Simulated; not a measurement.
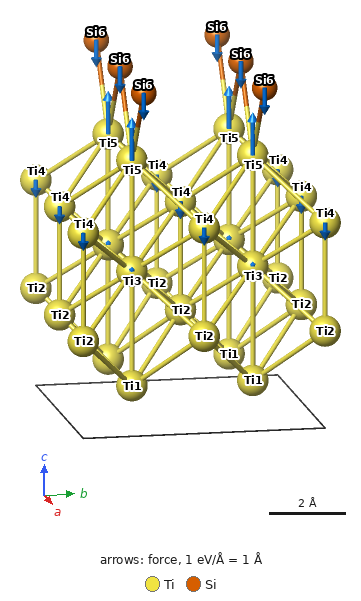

Starting geometry of a slab of composition Ti5Si (cut from the Im-3m phase) with the computed forces as blue arrows. Style: ball-and-stick. Shown: the 2 × 2 repeat of the cell, outlined in the plane, without the vacuum, slightly off an axis.

Case: Si put at a bridge Ti-Ti site. The slab is the (1 0 0) face of Ti with Si on it. 2 atoms are held fixed.

Method: DFT r2SCAN, scalar-relativistic, plane waves, PAW. (plane-wave cutoff 500 eV; k-point mesh 9 × 9 × 1; occupations gaussian; smearing width 0.1 eV; no spin polarisation; dipole correction; atoms relaxed in a fixed cell; force threshold 0.03 eV/Å; at most 70 steps)

Is this structure relaxed? If not, where do the atoms go?

It isn't relaxed: the largest force vector, on Ti5, is 1.17 eV/Å. The final displacements follow the starting forces only in part (cosine between the two patterns 0.65). Si6 moves most: 0.24 Å along the normal (−c). By element the largest moves are Si 0.24 Å, Ti 0.09 Å. The lattice vectors keep their values. Some distances before and after: Ti5–Si6 2.720 → 2.513 Å, Ti2–Ti4 2.928 → 2.838 Å, Ti3–Ti4 2.724 → 2.650 Å, Ti4–Ti5 2.767 → 2.828 Å. Bond angles that change, for instance: Ti5–Si6–Ti5 73.4° → 80.6°. The energy falls by 0.156 eV per cell of the calculation in 8 accepted moves (12 points after the start). The largest force component left free by the constraints goes from 1.2 to 0.014 eV/Å. The line search rejected the trial steps at points 5, 7, 9, 11 of the run, counted from 0. The forces were under the threshold at step 6 (counted from 0), but the run went on from there.

Limits of the set-up: the periodic images lie only 3.3 Å apart, so the values are limited by the cell's size.

Time and hardware: the r2SCAN relaxation behind this (6 atoms in its input) took 7.7 min on 2 threads of Arm Neoverse V1, with a peak memory of 1 GiB. Launch command: `dft run input.yaml --threads 2 --pin off --max-ram 5120MiB --backend cpu --events-out ev --progress --plain --runs-dir out`. The host was shared with other jobs. The program was a development build.
